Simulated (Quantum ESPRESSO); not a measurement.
# Run report: WO2, single-point calculation (part 2 of 2)

Continued. System: WO2 (P4₂/mnm, 6 atoms in the cell). Method: Kohn-Sham DFT of a periodic cell, PBE, DFT+U, SSSP 1.3 efficiency PBE, no spin polarisation (Quantum ESPRESSO 7.5); cutoff 748.31 eV, 4×4×7 k-mesh, Gaussian smearing of 0.05 eV. The structure derives from an entry of the Crystallography Open Database.

Geometry of the input (Å; fractional positions):
```
4.8600  0.0000  0.0000
0.0000  4.8600  0.0000
0.0000  0.0000  2.7700
W  0.0000  0.0000  0.0000
W  0.5000  0.5000  0.5000
O  0.3000  0.3000  0.0000
O  0.2000  0.8000  0.5000
O  0.7000  0.7000  0.0000
O  0.8000  0.2000  0.5000
```

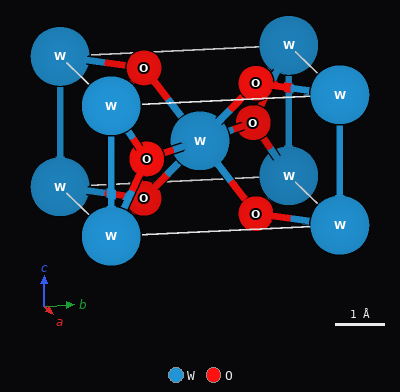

The structure (ball-and-stick view of the cell of the calculation, seen slightly off an axis). An atom can appear more than once, as a periodic image.

## Log, continued
```
     total energy              =    -484.06401680 Ry
     estimated scf accuracy    <       0.00016353 Ry

     iteration # 14     ecut=    55.00 Ry     beta= 0.70
     Davidson diagonalization with overlap
     ethr =  3.14E-07,  avg # of iterations =  2.0

     negative rho (up, down):  1.394E-01 0.000E+00

     total energy              =    -484.06417234 Ry
     estimated scf accuracy    <       0.00001112 Ry

     iteration # 15     ecut=    55.00 Ry     beta= 0.70
     Davidson diagonalization with overlap
     ethr =  2.14E-08,  avg # of iterations =  2.0

     negative rho (up, down):  1.394E-01 0.000E+00

     total energy              =    -484.06420273 Ry
     estimated scf accuracy    <       0.00000521 Ry

     iteration # 16     ecut=    55.00 Ry     beta= 0.70
     Davidson diagonalization with overlap
     ethr =  1.00E-08,  avg # of iterations =  1.2

     negative rho (up, down):  1.394E-01 0.000E+00

     total energy              =    -484.06420708 Ry
     estimated scf accuracy    <       0.00000140 Ry

     iteration # 17     ecut=    55.00 Ry     beta= 0.70
     Davidson diagonalization with overlap
     ethr =  2.69E-09,  avg # of iterations =  2.0

     negative rho (up, down):  1.394E-01 0.000E+00

     total energy              =    -484.06420816 Ry
     estimated scf accuracy    <       0.00000049 Ry

     iteration # 18     ecut=    55.00 Ry     beta= 0.70
     Davidson diagonalization with overlap
     ethr =  9.35E-10,  avg # of iterations =  1.0

     negative rho (up, down):  1.394E-01 0.000E+00

     End of self-consistent calculation

     =================== HUBBARD OCCUPATIONS ===================
     ------------------------ ATOM    1 ------------------------
     Tr[ns(  1)] =   4.06316
     eigenvalues:
       0.290  0.306  0.323  0.540  0.574
     eigenvectors (columns):
       0.000 -0.616 -0.000  0.000  0.788
       0.000  0.000 -0.707 -0.707  0.000
       0.000 -0.000  0.707 -0.707  0.000
      -1.000 -0.000  0.000 -0.000 -0.000
      -0.000  0.788  0.000  0.000  0.616
     occupation matrix ns (before diag.):
       0.472 -0.000 -0.000 -0.000  0.130
      -0.000  0.431  0.108  0.000  0.000
      -0.000  0.108  0.431  0.000  0.000
      -0.000  0.000  0.000  0.290 -0.000
       0.130  0.000  0.000 -0.000  0.407
     ------------------------ ATOM    2 ------------------------
     Tr[ns(  2)] =   4.06316
     eigenvalues:
       0.290  0.306  0.323  0.540  0.574
     eigenvectors (columns):
       0.000  0.616 -0.000 -0.000 -0.788
      -0.000 -0.000 -0.707  0.707 -0.000
      -0.000 -0.000 -0.707 -0.707  0.000
       1.000 -0.000 -0.000 -0.000 -0.000
       0.000  0.788 -0.000  0.000  0.616
     occupation matrix ns (before diag.):
       0.472 -0.000 -0.000  0.000 -0.130
      -0.000  0.431 -0.108  0.000  0.000
      -0.000 -0.108  0.431  0.000  0.000
       0.000  0.000  0.000  0.290 -0.000
      -0.130  0.000  0.000 -0.000  0.407

     Number of occupied Hubbard levels =    8.1263

          k = 0.0000 0.0000 0.0000 (  3065 PWs)   bands (ev):

   -60.7593 -60.7535 -25.2247 -25.2247 -25.0872 -25.0872 -24.5655 -24.5422
    -6.7187  -5.5071  -4.4898  -4.4898   4.7754   5.6989   6.8603   8.1918
     8.1918   9.0604   9.0604  10.5661  11.0052  11.0052  11.2951  11.5327
    12.6928  12.8773  15.6079  15.6079  16.1272  18.5768  18.7665  19.2237
    22.1875  22.1875  23.0676  23.2942  23.2942  26.1477  26.6788

          k = 0.0000 0.0000 0.2506 (  3033 PWs)   bands (ev):

   -60.7486 -60.7440 -25.1883 -25.1883 -25.0683 -25.0683 -24.7602 -24.7423
    -6.3974  -5.2783  -4.6406  -4.6406   5.3337   6.1453   7.1340   7.5418
     7.5418   9.4206   9.7356   9.7356  10.0784  10.5940  10.5940  11.5467
    13.5706  13.7402  15.5040  15.5040  15.8953  18.9053  19.2583  19.3636
    21.8635  21.8635  23.0557  24.7318  24.7318  26.3005  26.7857

          k = 0.0000 0.0000 0.5013 (  3020 PWs)   bands (ev):

   -60.7238 -60.7214 -25.1799 -25.1717 -25.1105 -25.1105 -25.0218 -25.0218
    -5.6290  -4.9871  -4.9871  -4.7984   6.6615   7.0763   7.1337   7.1337
     7.7016   7.9214   8.3283   9.4877   9.4877  10.2374  10.2374  11.3185
    15.3377  15.3429  15.5828  15.5949  15.5949  18.0379  20.0703  20.4981
    22.1159  22.1159  23.2349  26.1534  26.7806  27.0572  27.0572

          k = 0.0000 0.0000 0.7519 (  3040 PWs)   bands (ev):

   -60.7028 -60.7019 -25.5005 -25.4988 -25.0553 -25.0553 -24.9773 -24.9773
    -5.2731  -5.2731  -4.8574  -4.5380   6.6411   6.7795   7.3338   7.3338
     7.8487   8.0835   8.3999   8.3999   9.1041  10.2816  10.2816  10.4084
    15.7492  15.7492  15.9269  16.9039  17.3756  17.5966  20.1562  20.1983
    22.8016  22.8016  24.2127  25.1810  27.4689  27.5190  27.7911

          k = 0.0000 0.2500 0.0000 (  3056 PWs)   bands (ev):

   -60.7585 -60.7543 -25.2069 -25.2054 -25.1067 -25.1051 -24.5621 -24.5456
    -6.4988  -5.5624  -4.6673  -4.5790   5.2345   5.9382   7.2161   8.2334
     8.2428   8.5617   8.7385   9.8978  10.5138  10.7460  11.0178  11.3844
    13.2421  13.3726  15.8573  15.8924  16.6193  18.7272  19.2728  19.4031
    21.9292  21.9537  22.2656  22.7885  23.5428  25.7720  26.6355

          k = 0.0000 0.2500 0.2506 (  3044 PWs)   bands (ev):

   -60.7480 -60.7447 -25.1723 -25.1704 -25.0872 -25.0852 -24.7569 -24.7441
    -6.1963  -5.3132  -4.8068  -4.7097   5.7242   6.3975   7.2363   7.3986
     7.7920   9.2020   9.2468   9.6240   9.6581  10.2689  10.5315  11.3161
    14.0443  14.1822  15.5088  15.6343  16.5347  18.5068  19.5940  19.7601
    21.4496  21.7790  22.5615  23.8881  24.6955  26.1820  26.9233

          k = 0.0000 0.2500 0.5013 (  3025 PWs)   bands (ev):

   -60.7234 -60.7216 -25.1872 -25.1796 -25.0966 -25.0920 -25.0322 -25.0294
    -5.5516  -5.1348  -4.9409  -4.7699   6.4899   6.8619   7.1321   7.4582
     7.7850   7.9221   8.3794   9.6378   9.7705   9.8670  10.1297  11.1990
    14.8571  15.3142  15.7038  15.7675  16.4797  17.8203  20.0081  20.0130
    21.8370  22.6723  22.9780  25.0536  26.5794  26.6923  27.4231

          k = 0.0000 0.2500 0.7519 (  3045 PWs)   bands (ev):

   -60.7024 -60.7017 -25.5028 -25.5015 -25.0525 -25.0522 -24.9786 -24.9783
    -5.4415  -5.4078  -4.6089  -4.4140   6.1884   6.3274   7.0287   7.1614
     8.0224   8.2520   8.9262   9.2714   9.6469   9.9125  10.0229  10.6623
    14.7543  15.1066  16.6287  17.0634  17.5190  17.7187  19.9166  20.1445
    22.7340  23.3391  23.8615  24.9939  26.6005  27.1347  27.1497

          k = 0.0000-0.5000 0.0000 (  3026 PWs)   bands (ev):

   -60.7564 -60.7564 -25.1737 -25.1737 -25.1385 -25.1385 -24.5538 -24.5538
    -5.9662  -5.9662  -4.7360  -4.7360   6.0355   6.0355   8.1012   8.1012
     8.2875   8.2875   8.3254   8.3254  10.6085  10.6085  10.9322  10.9322
    13.6749  13.6749  16.1449  16.1449  17.6514  17.6514  20.6436  20.6436
    21.2128  21.2128  21.6853  21.6853  24.4547  24.4547  27.0314

          k = 0.0000-0.5000 0.2506 (  3026 PWs)   bands (ev):

   -60.7463 -60.7463 -25.1356 -25.1356 -25.1229 -25.1229 -24.7498 -24.7498
    -5.7013  -5.7013  -4.8451  -4.8451   6.5163   6.5163   7.2057   7.2057
     8.3940   8.3940   9.1650   9.1650   9.5786   9.5786  10.9313  10.9313
    14.4089  14.4089  15.8418  15.8418  17.5437  17.5437  20.0594  20.0594
    21.2644  21.2644  22.7268  22.7268  25.1987  25.1987  27.3195

          k = 0.0000-0.5000 0.5013 (  3068 PWs)   bands (ev):

   -60.7225 -60.7225 -25.1896 -25.1896 -25.0732 -25.0732 -25.0464 -25.0464
    -5.3634  -5.3634  -4.8334  -4.8334   6.6456   6.6456   7.0931   7.0931
     8.0517   8.0517   9.0439   9.0439   9.8315   9.8315  10.5881  10.5881
    14.8600  14.8600  16.1835  16.1835  17.2499  17.2499  19.5927  19.5927
    22.1882  22.1882  23.8591  23.8591  26.5561  26.5561  27.6808

          k = 0.0000-0.5000 0.7519 (  3040 PWs)   bands (ev):

   -60.7018 -60.7018 -25.5046 -25.5046 -25.0494 -25.0494 -24.9796 -24.9796
    -5.5265  -5.5265  -4.3741  -4.3741   5.9798   5.9798   6.7801   6.7801
     8.8228   8.8228   9.0869   9.0869   9.7327   9.7327  10.6339  10.6339
    14.3139  14.3139  17.0223  17.0223  17.7725  17.7725  19.8154  19.8154
    23.2272  23.2272  24.2456  24.2456  26.6424  26.6427  26.7527

          k = 0.2500 0.2500 0.0000 (  3033 PWs)   bands (ev):

   -60.7575 -60.7544 -25.2291 -25.1742 -25.1382 -25.0837 -24.5596 -24.5480
    -6.3607  -5.6730  -4.7554  -4.5325   5.1775   6.1207   7.5362   8.1005
     8.1722   8.2877   9.1215   9.9812  10.2220  10.5317  11.0187  11.2581
    12.7666  13.6732  15.6205  16.1464  17.0592  18.5235  19.0989  20.6192
    21.3430  21.6847  22.1797  23.1680  23.2993  25.3840  25.9445

          k = 0.2500 0.2500 0.2506 (  3028 PWs)   bands (ev):

   -60.7472 -60.7449 -25.1924 -25.1364 -25.1222 -25.0651 -24.7549 -24.7459
    -6.0677  -5.4171  -4.8733  -4.6814   5.6700   6.6374   7.1807   7.2608
     8.0934   8.9768   9.3194   9.6314   9.7441  10.3397  10.4054  11.0036
    13.6426  14.4164  15.3498  15.8720  16.9244  18.2634  19.6832  19.9861
    21.7309  21.7633  22.2649  23.8911  24.1002  25.6859  26.9812

          k = 0.2500 0.2500 0.5013 (  3036 PWs)   bands (ev):

   -60.7231 -60.7217 -25.1881 -25.1773 -25.1130 -25.0726 -25.0466 -25.0198
    -5.4761  -5.1113  -5.0206  -4.7921   6.5275   6.8838   6.9715   7.1685
     7.7720   8.3124   8.6341   9.5111   9.5622  10.1288  10.1346  11.1144
    14.8950  15.1308  15.3810  16.2380  16.6244  17.5982  19.5371  20.6049
    21.9520  22.5521  22.9631  24.6279  25.3707  26.1956  27.7439

          k = 0.2500 0.2500 0.7519 (  3055 PWs)   bands (ev):

   -60.7025 -60.7016 -25.5041 -25.4998 -25.0557 -25.0493 -24.9796 -24.9773
    -5.5291  -5.2968  -4.6767  -4.3556   6.0096   6.5920   6.8992   6.9911
     7.8109   8.3207   9.0188   9.3591   9.7632   9.8436  10.3188  10.8417
    14.5666  15.1944  16.2524  17.1395  17.5091  17.7801  19.6731  20.6976
    22.6821  23.2983  23.4871  24.9699  25.0529  25.9157  27.3430

          k = 0.2500-0.5000 0.0000 (  3014 PWs)   bands (ev):

   -60.7554 -60.7554 -25.2122 -25.2122 -25.1009 -25.1009 -24.5538 -24.5538
    -6.0160  -6.0160  -4.6521  -4.6521   5.5794   5.5794   8.2169   8.2169
     8.3568   8.3568   9.0579   9.0579  10.5378  10.5378  10.7806  10.7806
    13.2859  13.2859  15.8872  15.8872  17.8564  17.8564  19.9770  19.9770
    21.9339  21.9339  22.1597  22.1597  24.2501  24.2501  26.2027

          k = 0.2500-0.5000 0.2506 (  3026 PWs)   bands (ev):

   -60.7457 -60.7457 -25.1771 -25.1771 -25.0815 -25.0815 -24.7503 -24.7503
    -5.7460  -5.7460  -4.7804  -4.7804   6.0433   6.0433   7.3224   7.3224
     8.8132   8.8132   9.5493   9.5493   9.7235   9.7235  10.5315  10.5315
    14.0877  14.0877  15.5827  15.5827  17.6256  17.6256  20.2004  20.2004
    21.3612  21.3612  23.0760  23.0760  24.7038  24.7038  27.2222

          k = 0.2500-0.5000 0.5013 (  3052 PWs)   bands (ev):

   -60.7223 -60.7223 -25.1835 -25.1835 -25.0974 -25.0974 -25.0282 -25.0282
    -5.2913  -5.2913  -4.9103  -4.9103   6.5912   6.5912   7.1307   7.1307
     7.9766   7.9766   9.1946   9.1946   9.8360   9.8360  10.6551  10.6551
    14.9951  14.9951  15.7770  15.7770  17.0632  17.0632  20.2306  20.2306
    21.9818  21.9818  23.8151  23.8151  25.3799  25.3799  27.7892

          k = 0.2500-0.5000 0.7519 (  3050 PWs)   bands (ev):

   -60.7020 -60.7020 -25.5018 -25.5018 -25.0528 -25.0528 -24.9784 -24.9784
    -5.4364  -5.4364  -4.4859  -4.4859   6.1556   6.1556   7.0773   7.0773
     7.9020   7.9020   9.0645   9.0645  10.1486  10.1486  10.7370  10.7370
    14.6632  14.6632  16.6665  16.6665  17.6443  17.6443  20.3029  20.3029
    22.8894  22.8894  23.9387  23.9387  25.0562  25.0562  27.2716

          k =-0.5000-0.5000 0.0000 (  3024 PWs)   bands (ev):

   -60.7542 -60.7542 -25.2336 -25.2336 -25.0803 -25.0803 -24.5538 -24.5538
    -6.0587  -6.0587  -4.5738  -4.5738   5.2444   5.2444   8.1527   8.1527
     8.9347   8.9347   9.2563   9.2563  10.3946  10.3946  10.9550  10.9550
    12.7415  12.7415  15.6338  15.6338  18.0293  18.0293  19.7307  19.7307
    22.1723  22.1723  22.7115  22.7115  24.1535  24.1535  25.5066

          k =-0.5000-0.5000 0.2506 (  3048 PWs)   bands (ev):

   -60.7451 -60.7451 -25.1967 -25.1967 -25.0620 -25.0620 -24.7508 -24.7508
    -5.7845  -5.7845  -4.7211  -4.7211   5.7328   5.7328   7.3389   7.3389
     9.4509   9.4509   9.7570   9.7570   9.8030   9.8030  10.1838  10.1838
    13.6475  13.6475  15.3835  15.3835  17.6954  17.6954  20.2507  20.2507
    21.6254  21.6254  23.3489  23.3489  24.3228  24.3228  26.9150

          k =-0.5000-0.5000 0.5013 (  3032 PWs)   bands (ev):

   -60.7221 -60.7221 -25.1752 -25.1752 -25.1159 -25.1159 -25.0179 -25.0179
    -5.1528  -5.1528  -5.0541  -5.0541   6.7678   6.7678   6.7881   6.7881
     8.1723   8.1723   9.1546   9.1546   9.9514   9.9514  10.6807  10.6807
    15.1843  15.1843  15.3925  15.3925  16.8728  16.8728  20.9397  20.9397
    21.7204  21.7204  23.7865  23.7865  24.6032  24.6032  27.8269

          k =-0.5000-0.5000 0.7519 (  3060 PWs)   bands (ev):

   -60.7021 -60.7021 -25.4989 -25.4989 -25.0561 -25.0561 -24.9773 -24.9773
    -5.3206  -5.3206  -4.6229  -4.6229   6.6557   6.6557   6.7815   6.7815
     8.0591   8.0591   8.3077   8.3077  10.4492  10.4492  10.8845  10.8845
    15.2134  15.2134  16.1107  16.1107  17.5490  17.5490  20.9264  20.9264
    22.3427  22.3427  23.8117  23.8117  24.2693  24.2693  26.9037

     the Fermi energy is    15.3504 ev

!    total energy              =    -484.06420855 Ry
     estimated scf accuracy    <       0.00000016 Ry
     smearing contrib. (-TS)   =      -0.00049284 Ry
     internal energy E=F+TS    =    -484.06371572 Ry

     The total energy is F=E-TS. E is the sum of the following terms:
     one-electron contribution =    -105.37652943 Ry
     hartree contribution      =      82.73342960 Ry
     xc contribution           =    -112.55683846 Ry
     ewald contribution        =    -311.82694786 Ry
     Hubbard energy            =       0.99631206 Ry
     one-center paw contrib.   =     -38.03314162 Ry

     convergence has been achieved in  18 iterations

     negative rho (up, down):  1.394E-01 0.000E+00

     Forces acting on atoms (cartesian axes, Ry/au):

     atom    1 type  1   force =     0.00000000    0.00000000    0.00000000
     atom    2 type  1   force =     0.00000000    0.00000000    0.00000000
     atom    3 type  2   force =    -0.12501111   -0.12501111   -0.00000000
     atom    4 type  2   force =     0.12501111   -0.12501111   -0.00000000
     atom    5 type  2   force =     0.12501111    0.12501111    0.00000000
     atom    6 type  2   force =    -0.12501111    0.12501111    0.00000000

     Total force =     0.353585     Total SCF correction =     0.000087

     Computing stress (Cartesian axis) and pressure

     negative rho (up, down):  1.394E-01 0.000E+00
          total   stress  (Ry/bohr**3)                   (kbar)     P=      259.78
   0.00168906   0.00000000   0.00000000          248.47        0.00        0.00
   0.00000000   0.00168906   0.00000000            0.00      248.47        0.00
   0.00000000   0.00000000   0.00191973            0.00        0.00      282.40

=------------------------------------------------------------------------------=
   JOB DONE.
=------------------------------------------------------------------------------=
```

## Summary

```tsv
quantity	value
outcome	converged
space group (tolerance 0.01 Å)	P4₂/mnm (136)
electrons treated	52
free energy	−6586.0291 eV
Fermi energy	15.350 eV
gap on the k-point mesh	none (metallic)
pressure	25.98 GPa
largest force (length of the vector)	4.546 eV/Å
hardware	2 threads of Arm Neoverse V2, 24 GiB of memory available, shared host
wall time	55 s (CPU time 1.8 min)
peak memory	0.66 GiB
```

## Remarks

Notes on the run: negative rho. Points of doubt noted for this run: coarse mesh. Spin–orbit coupling is left out, which matters for W. The cell is under a pressure of 26 GPa at this level, so it is not at its volume of zero pressure.
